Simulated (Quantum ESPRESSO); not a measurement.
**MnS: 7 runs along one coordinate**

System: MnS (Fm-3m, 2 atoms in the cell).
Method: Kohn-Sham DFT of a periodic cell, rev-vdW-DF2, PseudoDojo 0.4.1 SR PBE standard, spin-polarised (Quantum ESPRESSO 7.5).

The 7 runs differ only in the geometry, by an even scaling of the cell at fixed fractional positions. The structure derives from an entry of the Crystallography Open Database.

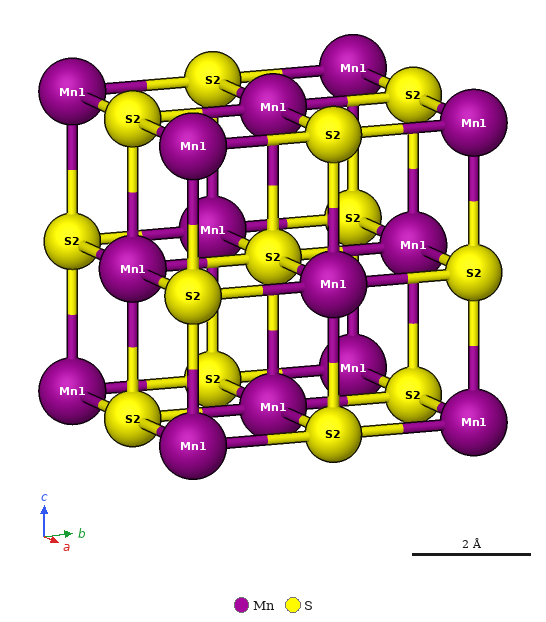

Figure 1. The structure of run 4 (ball-and-stick view of the cell 4 times as large as that of the calculation, set on its symmetry axes, seen slightly off an axis; atoms are numbered from 1 in the order of the input).

### Input of run 4
```
&CONTROL
  calculation = 'scf'
  prefix = 'pwscf'
  outdir = './tmp'
  pseudo_dir = './pseudo'
  tprnfor = .true.
  tstress = .true.
  disk_io = 'nowf'
/
&SYSTEM
  ibrav = 0
  nat = 2
  ntyp = 2
  ecutwfc = 96
  nbnd = 20
  input_dft = 'vdw-df2-b86r'
  occupations = 'smearing'
  smearing = 'fd'
  degauss = 0.00367493
  nspin = 2
  starting_magnetization(1) = 0.2667
  starting_magnetization(2) = 0
/
&ELECTRONS
  conv_thr = 4d-10
  electron_maxstep = 120
  mixing_beta = 0.3
/
ATOMIC_SPECIES
Mn    54.9380 Mn.upf
S     32.0600 S.upf
CELL_PARAMETERS angstrom
   0.0000000000    2.6045000000    2.6045000000
   2.6045000000    0.0000000000    2.6045000000
   2.6045000000    2.6045000000    0.0000000000
ATOMIC_POSITIONS crystal
Mn     0.0000000000    0.0000000000    0.0000000000
S      0.5000000000    0.5000000000    0.5000000000
K_POINTS automatic
6 6 6 0 0 0
```

Command:
```bash
OMP_NUM_THREADS=1 pw.x -in pw.in > pw.out
```

Run 3 differs from it as follows:
```diff
-   0.0000000000    2.6045000000    2.6045000000
-   2.6045000000    0.0000000000    2.6045000000
-   2.6045000000    2.6045000000    0.0000000000
+   0.0000000000    2.5870196075    2.5870196075
+   2.5870196075    0.0000000000    2.5870196075
+   2.5870196075    2.5870196075    0.0000000000
```

### Results, with one run withheld

| run | volume per atom (Å³) | free energy per atom, from the lowest run given (meV) | pressure (GPa) |
| --- | --- | --- | --- |
| 1 | 16.607 | 0.00 | −2.04 |
| 2 | 16.961 | 5.74 | −3.13 |
| 3 | 17.314 | ? | ? |
| 4 | 17.667 | 23.83 | −5.16 |
| 5 | 18.021 | 36.27 | −6.14 |
| 6 | 18.374 | 50.76 | −7.00 |
| 7 | 18.727 | 66.91 | −7.61 |

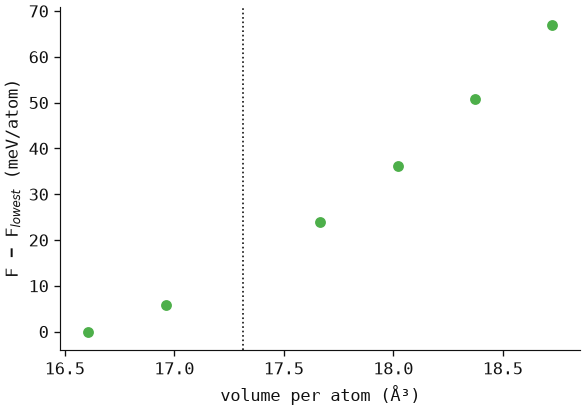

Figure 2. Free energy per atom of the runs given; the dotted line marks run 3.

Estimate the energy of run 3 from the others.

A cubic polynomial in V^(−2/3) (the Birch–Murnaghan form), fitted to the 6 runs given, misses them by at most 0.09 meV per atom. With x = V^(−2/3) − 0.14724 Å⁻², it reads F = 24.948 − 5877.4 x + 3.2599e+05 x² − 2.6011e+06 x³ (meV per atom). At run 3 it gives 13.67 meV per atom, and the run itself gives 13.65. The slope of the fit gives a pressure −dF/dV of −4.14 GPa there, and the run prints −4.10 GPa. The fit has no minimum inside this range.

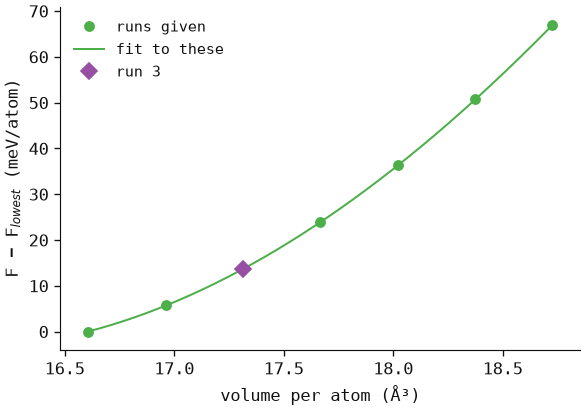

Figure 3. The fit and the withheld run.

### Some lines of the output (run 3)
```
[...]
     total energy              =    -239.90171783 Ry
     total energy              =    -239.91126099 Ry
     total energy              =    -239.91451835 Ry
     total energy              =    -239.91521824 Ry
     total energy              =    -239.91537909 Ry
     total energy              =    -239.91539590 Ry
     total energy              =    -239.91539717 Ry
     total energy              =    -239.91539763 Ry
     total energy              =    -239.91539767 Ry
     the Fermi energy is    10.5629 ev
!    total energy              =    -239.91539767 Ry
     The total energy is F=E-TS. E is the sum of the following terms:
     Computing stress (Cartesian axis) and pressure
          total   stress  (Ry/bohr**3)                   (kbar)     P=      -40.95
```

Notes: Also noted for this run: potentials made for another functional. Points of doubt noted for this run: coarse mesh; potentials made for another functional.

Cost: 7 timed runs behind this (rev-vdW-DF2 single point; inputs of 2 atoms) needed 90 to 93 s of wall time each (median 93 s), on one thread of Arm Neoverse V2. The hosts were shared with other jobs.
